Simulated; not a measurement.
# Calculations on CsCl

### Relaxation

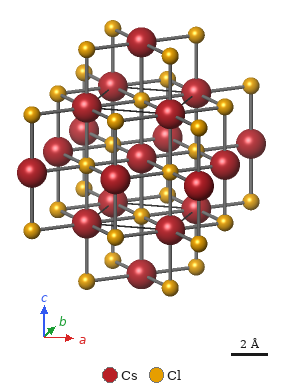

A crystal of CsCl (set up in I4/mmm), before the relaxation. Style: ball-and-stick. Shown: the cell of the calculation, slightly off an axis.

Case: biaxial strain in the a-b plane of +2.0 %; c and atoms relaxed.

All numbers below come from DFT PBEsol, scalar-relativistic, plane waves, PAW.

Input file:
```yaml
crystal:
  lattice:
    - [3.5180706354, 3.5180706354, 0.0]
    - [-3.5180706354, 3.5180706354, 0.0]
    - [0.0, 0.0, 6.8153995839]
  atoms:
    - { symbol: Cs, position: [0.0, 0.0, 0.0] }
    - { symbol: Cs, position: [0.5, 0.5, 0.5] }
    - { symbol: Cl, position: [0.5, 0.5, 0.0] }
    - { symbol: Cl, position: [0.0, 0.0, 0.5] }
basis:
  ecutwfc: 420
kpoints:
  mp_grid: { grid: [6, 6, 4] }
hamiltonian:
  xc: pbesol
scf:
  occupations: { method: gaussian, width: 0.02 }
output:
  forces: true
  stress: true
  eigenvalues: true
relax:
  adjacent_minimum: "off"
  f_tol: 0.008
  max_steps: 40
  cell: { stress_tol: 0.05, fix: [a, b, gamma] }
```

> Predict the outcome.

After 2 accepted moves (3 points after the start) the energy has fallen by 0.2 meV per atom. All forces vanish by symmetry, so only the cell relaxes. The pressure goes from −0.33 to −0.42 GPa. The SCF was repeated once at an unchanged geometry on a basis and grid sized afresh for the cell, which shifted the energy by less than 0.05 meV per atom at most. No atom moves by more than 0.005 Å relative to the cell. The volume changes by +0.6 %, with a = b unchanged at 4.975 Å, c 6.815 → 6.856 Å (+0.6 %). Near-neighbour distances that change, for instance: Cs1–Cl4 3.408 → 3.428 Å. The space group stays I4/mmm (No. 139).

### Relaxation

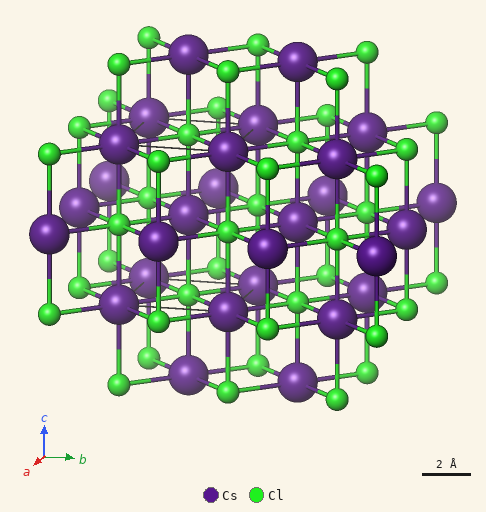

Starting structure of crystalline CsCl (set up in I4/mmm). Style: ball-and-stick. Shown: the cell of the calculation, repeated 1 × 2 × 1 with one cell outlined, slightly off an axis.

Case: biaxial strain in the a-b plane of -2.0 %; c and atoms relaxed.

The calculation used DFT PBEsol, scalar-relativistic, plane waves, PAW.

Input file:
```yaml
crystal:
  lattice:
    - [3.3801070811, 3.3801070811, 0.0]
    - [-3.3801070811, 3.3801070811, 0.0]
    - [0.0, 0.0, 6.9809558491]
  atoms:
    - { symbol: Cs, position: [0.0, 0.0, 0.0] }
    - { symbol: Cs, position: [0.5, 0.5, 0.5] }
    - { symbol: Cl, position: [0.5, 0.5, 0.0] }
    - { symbol: Cl, position: [0.0, 0.0, 0.5] }
basis:
  ecutwfc: 420
kpoints:
  mp_grid: { grid: [6, 6, 4] }
hamiltonian:
  xc: pbesol
scf:
  occupations: { method: gaussian, width: 0.02 }
output:
  forces: true
  stress: true
  eigenvalues: true
relax:
  adjacent_minimum: "off"
  f_tol: 0.008
  max_steps: 40
  cell: { stress_tol: 0.05, fix: [a, b, gamma] }
```

Predict the outcome.

Answer. The energy falls by 0.5 meV per cell of the calculation in 2 accepted moves (3 points after the start). All forces vanish by symmetry, so only the cell relaxes. The pressure goes from 0.50 to 0.59 GPa. The SCF was repeated once at an unchanged geometry on a basis and grid sized afresh for the cell, which shifted the energy by less than 0.05 meV per cell of the calculation at most. No atom moves by more than 0.005 Å relative to the cell. The volume changes by −0.6 %, with a = b unchanged at 4.780 Å, c 6.981 → 6.940 Å (−0.6 %). Some distances before and after: Cs1–Cl4 3.490 → 3.470 Å. The space group stays I4/mmm (No. 139). The run took of the order of 23 core-seconds on a shared host.

Step by step:

```json
{"step": "0", "E − E(0), meV/atom": "0.00", "pressure, GPa": "0.50", "volume, Å³/atom": "39.879", "note": ""}
{"step": "1", "E − E(0), meV/atom": "-0.08", "pressure, GPa": "0.53", "volume, Å³/atom": "39.795", "note": ""}
{"step": "2", "E − E(0), meV/atom": "-0.13", "pressure, GPa": "0.59", "volume, Å³/atom": "39.646", "note": ""}
{"step": "3", "E − E(0), meV/atom": "-0.13", "pressure, GPa": "0.59", "volume, Å³/atom": "39.646", "note": "same geometry, new basis"}
```

### Series

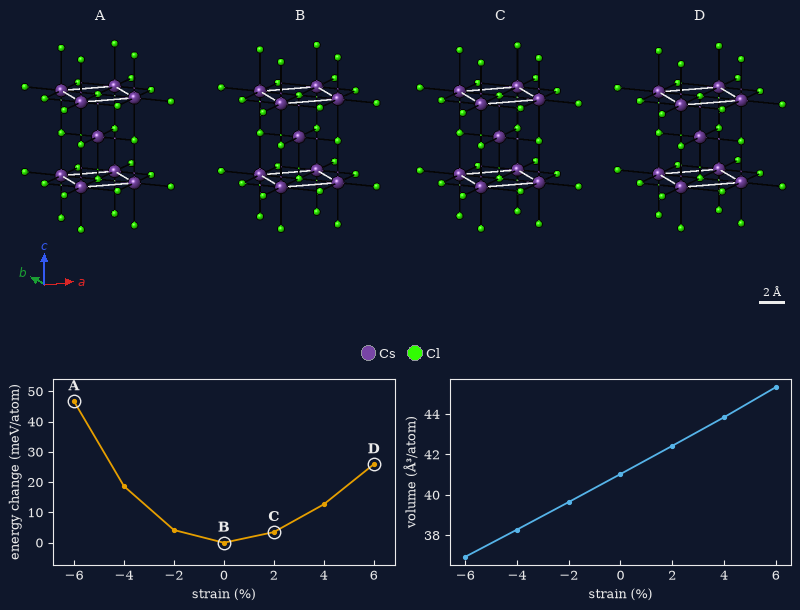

Members of a series of calculations on a crystal of CsCl (set up in Fm-3m), marked on the first curve. A ball-and-stick model of the cell of the calculation, seen slightly off an axis.

These are results of DFT PBEsol, scalar-relativistic, plane waves, PAW, not measurements. Settings: plane-wave cutoff 420 eV; k-point mesh 6 × 6 × 4; occupations gaussian; smearing width 0.02 eV; no spin polarisation.

Describe the series.

Biaxial strain in the a–b plane, c and atoms relaxed. A (strain −6.0 %): energy change 46.7 meV/atom, volume 36.93 Å³ per atom. B (strain 0.0 %): energy change 0.0 meV/atom, volume 41.03 Å³ per atom. C (strain 2.0 %): energy change 3.5 meV/atom, volume 42.43 Å³ per atom. D (strain 6.0 %): energy change 25.9 meV/atom, volume 45.33 Å³ per atom. The rest compares A with D. The volume changes by +22.7 %, with a = b 4.585 → 5.170 Å (+12.8 %), c 7.027 → 6.782 Å (−3.5 %). Among the bonded contacts that change: Cl–Cs 3.242 → 3.656 Å, Cl–Cs 3.514 → 3.391 Å.
